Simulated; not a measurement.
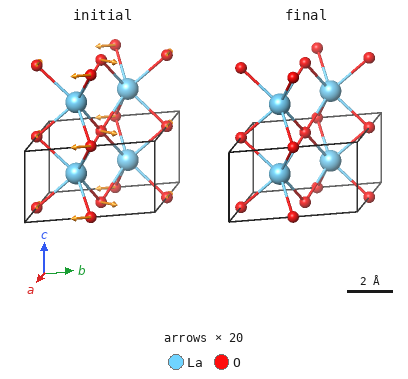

The structure of a crystal of La₂O₃ (set up in P-62m) before (left) and after (right) a relaxation, at one scale. The orange arrows give the displacements (the part carried along by the change of the cell is left out), magnified 20 times.

A ball-and-stick model of the cell of the calculation, repeated 1 × 1 × 2 with one cell outlined, seen slightly off an axis.

The run lets cell and atoms move.

Level of theory: Kohn-Sham DFT of a periodic cell, PBEsol, built-in PAW.

Input file:
```yaml
crystal:
  lattice:
    - [6.2667802772, 0.0, 0.0]
    - [-3.1333901386, 5.42719092, 0.0]
    - [0.0, 0.0, 3.299766]
  atoms:
    - { symbol: La, position: [0.6666666667, 0.3333333333, 0.5] }
    - { symbol: La, position: [0.3333333333, 0.6666666667, 0.5] }
    - { symbol: O, position: [0.50801399, 0.0, 0.0] }
    - { symbol: O, position: [0.0, 0.50801399, 0.0] }
    - { symbol: O, position: [0.49198601, 0.49198601, 0.0] }
hamiltonian:
  xc: pbesol
  pseudopotentials: { kind: paw }
kpoints:
  mp_grid: { grid: [4, 4, 6] }
scf:
  occupations: { method: fermi_dirac, width: 0.05 }
output:
  forces: true
  stress: true
  eigenvalues: true
relax:
  f_tol: 0.01
  max_steps: 40
  cell: { stress_tol: 0.05, p_target: 5.0 }
```

Command:
```bash
dft run input.yaml --threads 2 --pin off --max-ram 5632MiB --backend cpu --events-out ev --progress --plain --runs-dir out
```

> Summarise the run.

Over 4 accepted moves (7 points after the start) the energy rises by 11.8 meV per atom. With the target pressure of 5 GPa, the enthalpy E + pV changes by −24.8 meV per atom. Largest force component: 0.061 eV/Å at the start, under 0.0001 eV/Å at the end. Pressure: −1.06 GPa at the start and 4.99 GPa at the end. The line search rejected the trial step at point 1 of the run, counted from 0. The SCF was repeated twice at an unchanged geometry on a basis and grid sized afresh for the cell, which shifted the energy by 1.8 meV per atom at most. The largest moves relative to the cell, 0.049 Å, are those of O atoms. La stays in place. Cell: a = b 6.267 → 6.165 Å (−1.6 %), c 3.300 → 3.231 Å (−2.1 %). Volume −5.2 %. Some distances before and after: La–La 3.300 → 3.231 Å, La–La 3.618 → 3.560 Å, La–O 2.449 → 2.404 Å. Among the angles between lasting bonds that change: La–O–La 177.6° → 180.0°. The space group (tolerance 0.01 Å) goes from P-62m (No. 189) to P6/mmm (No. 191).

Timing: the PBEsol cell relaxation behind this (5 atoms in its input) took 26 s of wall time on 2 threads of Intel Xeon at 2.7 GHz, with a peak memory of 0.41 GiB. The host was shared, so the time is rough. The program was a development build.
